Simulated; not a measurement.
# Calculations on TiB

Part 1: Relaxation

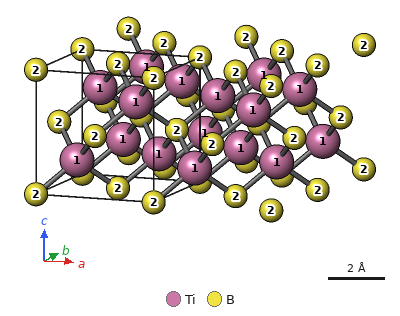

Solid TiB (set up in F-43m), before the relaxation. Style: ball-and-stick. Shown: the conventional cell (4 times the calculation's cell), repeated 2 × 2 × 1 with one cell outlined, slightly off an axis. Lengths and directions refer to the drawn axes.

Case: relaxed at 40 GPa.

Theory: DFT PBE, scalar-relativistic, plane waves, PAW.

Input file:
```yaml
crystal:
  lattice:
    - [0.0, 2.2960649954, 2.2960649954]
    - [2.2960649954, 0.0, 2.2960649954]
    - [2.2960649954, 2.2960649954, 0.0]
  atoms:
    - { symbol: Ti, position: [0.75, 0.75, 0.75] }
    - { symbol: B, position: [0.0, 0.0, 0.0] }
basis:
  ecutwfc: 420
kpoints:
  mp_grid: { grid: [16, 16, 16] }
hamiltonian:
  xc: pbe
scf:
  occupations: { method: gaussian, width: 0.1 }
output:
  forces: true
  stress: true
  eigenvalues: true
relax:
  adjacent_minimum: "off"
  f_tol: 0.008
  max_steps: 50
  cell: { stress_tol: 0.08, p_target: 40.0 }
```

### Where does the relaxation end?

The atoms keep their places relative to the cell (all moves are under 0.005 Å). The volume changes by −2.1 %, with a = b = c 4.592 → 4.560 Å (−0.7 %). Some distances before and after: Ti1–B2 1.988 → 1.975 Å. The space group stays F-43m (No. 216). After 2 accepted moves (3 points after the start) the energy has risen by 58.6 meV per atom. With the target pressure of 40 GPa, the enthalpy E + pV changes by −3.6 meV per atom. All forces vanish by symmetry, so only the cell relaxes. Pressure: 35.39 GPa at the start and 40.01 GPa at the end. The SCF was repeated once at an unchanged geometry on a basis and grid sized afresh for the cell, which shifted the energy by 0.2 meV per atom at most. The run took about 17 core-seconds on a shared host.

Part 2: Relaxation

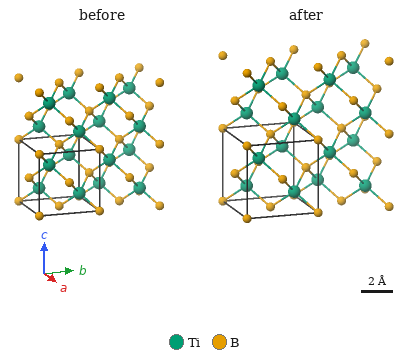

The structure of a crystal of TiB (set up in F-43m) (coarse preliminary run) before (left) and after (right) a relaxation, at one scale.

The picture is a ball-and-stick view of the conventional cell (4 times the calculation's cell), repeated 1 × 2 × 2 with one cell outlined, seen slightly off an axis. Lengths and directions refer to the drawn axes.

All numbers below come from DFT PBE, scalar-relativistic, plane waves, PAW. Settings: plane-wave cutoff 420 eV; k-point mesh 8 × 8 × 8; occupations gaussian; smearing width 0.1 eV; no spin polarisation; cell and atoms relaxed; force threshold 0.05 eV/Å; at most 80 steps.

What changed between the two?

Answer. The atoms keep their places relative to the cell (all moves are under 0.005 Å). The volume changes by +64.4 %, with a = b = c 4.202 → 4.960 Å (+18.0 %). Among the contacts that change: Ti–Ti 2.971 → 3.507 Å, B–Ti 1.820 → 2.148 Å. The space group stays F-43m (No. 216). The energy falls by 1546 meV per atom in 7 accepted moves (9 points after the start). All forces vanish by symmetry, so only the cell relaxes. Pressure: 119.95 GPa at the start and 0.00 GPa at the end. At 2 points the geometry stayed and the basis and grid were re-selected for the new cell (energy shift of 55.7 meV per atom at most each time). The run took of the order of 10 core-seconds on a shared host.

Part 3: A change

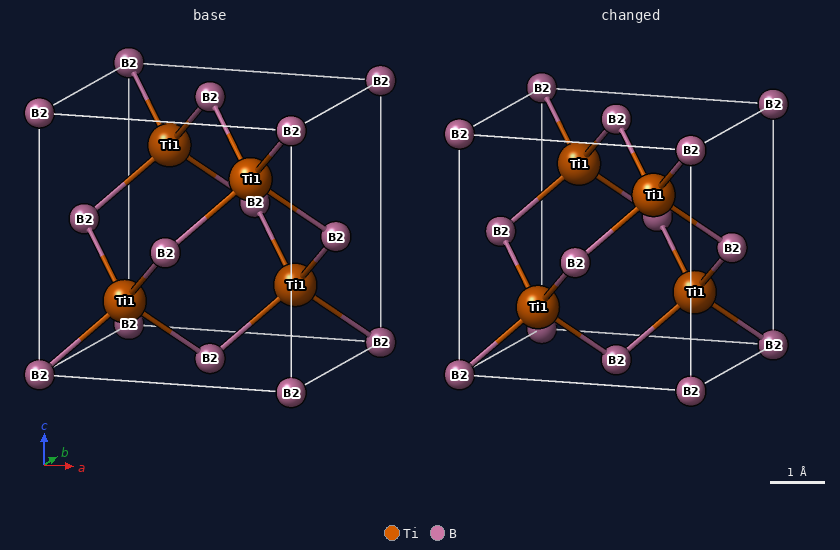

Left: a crystal of TiB (set up in F-43m). Right: the same structure after one change, at the same scale. The picture is a ball-and-stick view of the conventional cell (4 times the calculation's cell), seen slightly off an axis. Lengths and directions refer to the drawn axes.

These are results of an electronic-structure code, DFT PBE, scalar-relativistic, plane waves, PAW, not measurements. (plane-wave cutoff 420 eV; occupations gaussian; smearing width 0.1 eV; no spin polarisation) The k-mesh is chosen for each cell (14×14×14, 16×16×16).

The crystal is put under a hydrostatic pressure of 40 GPa. Cell and atoms are relaxed at that pressure.

And its effect?

Answer. The energy rises by 349 meV per atom. (The two runs use different k-meshes.) The pressure goes from 0.0 to 40.0 GPa. The drawn cell changes as follows: a = b = c 4.960 → 4.560 Å (−8.1 %); the volume changes by −22.3 %. The atoms keep their places relative to the cell (all moves are under 0.005 Å). Among the bonded contacts that change: B–Ti 2.148 → 1.975 Å. The space group stays F-43m (No. 216).

Hardware used for the timed runs behind this: 1 to 2 threads of Arm Neoverse V1 (where recorded). Some machines were shared with other jobs. The program was a development build.
